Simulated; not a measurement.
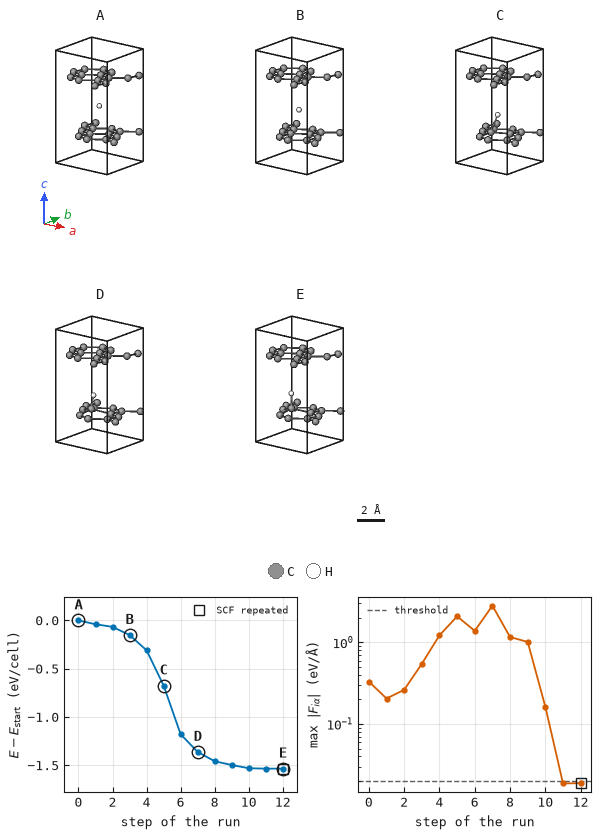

Frames of a relaxation of a defect cell of composition HC$_{28}$, marked on the history of the run. The picture is a ball-and-stick view of the cell of the calculation (origin shifted), seen slightly off an axis.

Case: H interstitial, charge +0, atoms relaxed.

Computed with an electronic-structure code, DFT PBE, scalar-relativistic, plane waves, PAW.

The input:
```yaml
crystal:
  lattice:
    - [1.2332663983, -6.4082401833, 0.0]
    - [4.9330655932, 4.2721601222, 0.0]
    - [0.0, 0.0, 8.4654490661]
  atoms:
    - { symbol: C, position: [0.8571428571, 0.2857142857, 0.25] }
    - { symbol: C, position: [0.4285714286, 0.1428571429, 0.25] }
    - { symbol: C, position: [0.0, 0.0, 0.25] }
    - { symbol: C, position: [0.7142857143, 0.5714285714, 0.25] }
    - { symbol: C, position: [0.2857142857, 0.4285714286, 0.25] }
    - { symbol: C, position: [0.5714285714, 0.8571428571, 0.25] }
    - { symbol: C, position: [0.1428571429, 0.7142857143, 0.25] }
    - { symbol: C, position: [0.8571428571, 0.2857142857, 0.75] }
    - { symbol: C, position: [0.4285714286, 0.1428571429, 0.75] }
    - { symbol: C, position: [0.0, 0.0, 0.75] }
    - { symbol: C, position: [0.7142857143, 0.5714285714, 0.75] }
    - { symbol: C, position: [0.2857142857, 0.4285714286, 0.75] }
    - { symbol: C, position: [0.5714285714, 0.8571428571, 0.75] }
    - { symbol: C, position: [0.1428571429, 0.7142857143, 0.75] }
    - { symbol: C, position: [0.6666666667, 0.3333333333, 0.25] }
    - { symbol: C, position: [0.2380952381, 0.1904761905, 0.25] }
    - { symbol: C, position: [0.8095238095, 0.0476190476, 0.25] }
    - { symbol: C, position: [0.5238095238, 0.619047619, 0.25] }
    - { symbol: C, position: [0.0952380952, 0.4761904762, 0.25] }
    - { symbol: C, position: [0.380952381, 0.9047619048, 0.25] }
    - { symbol: C, position: [0.9523809524, 0.7619047619, 0.25] }
    - { symbol: C, position: [0.9047619048, 0.5238095238, 0.75] }
    - { symbol: C, position: [0.4761904762, 0.380952381, 0.75] }
    - { symbol: C, position: [0.0476190476, 0.2380952381, 0.75] }
    - { symbol: C, position: [0.7619047619, 0.8095238095, 0.75] }
    - { symbol: C, position: [0.3333333333, 0.6666666667, 0.75] }
    - { symbol: C, position: [0.619047619, 0.0952380952, 0.75] }
    - { symbol: C, position: [0.1904761905, 0.9523809524, 0.75] }
    - { symbol: H, position: [0.8470352405, 0.9534711547, -0.0099366367] }
basis:
  ecutwfc: 420
  xc_grid: 2
kpoints:
  mp_grid: { grid: [4, 4, 3], shift: [0.0, 0.0, 0.0] }
hamiltonian:
  xc: pbe
scf:
  occupations: { method: gaussian, width: 0.1 }
output:
  forces: true
  stress: false
  eigenvalues: true
  write_density: true
  write_potential: true
  elf: true
  volumetric_format: npy
relax:
  adjacent_minimum: "off"
  f_tol: 0.02
  max_steps: 60
```

Run as
```bash
dft run input.yaml --threads 4 --pin off --max-ram 10240MiB --backend cpu --events-out ev --progress --plain --runs-dir out
```

Describe the path.

Over 11 accepted moves (12 points after the start) the energy falls by 1.533 eV per cell of the calculation. Largest force component: 0.33 eV/Å at the start, 0.019 eV/Å at the end. 1 step only repeated the SCF at the same geometry. H29 moves most: 0.88 Å along [−2 −3 −2]. Largest moves by element: H 0.88 Å, C 0.36 Å. The lattice vectors keep their values. Some distances before and after: C25–H29 2.191 → 1.129 Å, C10–C25 1.424 → 1.491 Å, C10–C24 1.424 → 1.407 Å, C12–C26 1.424 → 1.435 Å. New near contacts form, among them: C25–H29 (2.19 → 1.13 Å). Bond angles that change, for instance: C10–C25–C11 120.0° → 115.8°. From step 0 to 3: H29 moves most (0.37 Å), energy −0.151 eV per cell of the calculation. From step 3 to 5: H29 moves most (0.39 Å), energy −0.523 eV per cell of the calculation. From step 5 to 7: H29 moves most (0.33 Å), energy −0.687 eV per cell of the calculation. From step 7 to 12: H29 moves most (0.22 Å), energy −0.173 eV per cell of the calculation.

| step | E − E(0), meV/atom | largest force component, eV/Å | note |
| --- | --- | --- | --- |
| 0 | 0.00 | 0.3308 |  |
| 1 | -1.35 | 0.2052 |  |
| 2 | -2.29 | 0.2625 |  |
| 3 | -5.20 | 0.5467 |  |
| 4 | -10.66 | 1.2216 |  |
| 5 | -23.23 | 2.0873 |  |
| 6 | -40.61 | 1.3853 |  |
| 7 | -46.92 | 2.8237 |  |
| 8 | -50.25 | 1.1635 |  |
| 9 | -51.58 | 1.0138 |  |
| 10 | -52.74 | 0.1624 |  |
| 11 | -52.88 | 0.0187 |  |
| 12 | -52.88 | 0.0188 | same geometry, SCF repeated |

Limits of the set-up: the periodic images lie only 6.5 Å apart, so the values are limited by the cell's size.

The PBE relaxation behind this (29 atoms in its input) took 14 min of wall time on 4 threads of AMD EPYC (Zen 3), with a peak memory of 1.2 GiB. The host was shared, so the time is rough. The program was a development build.
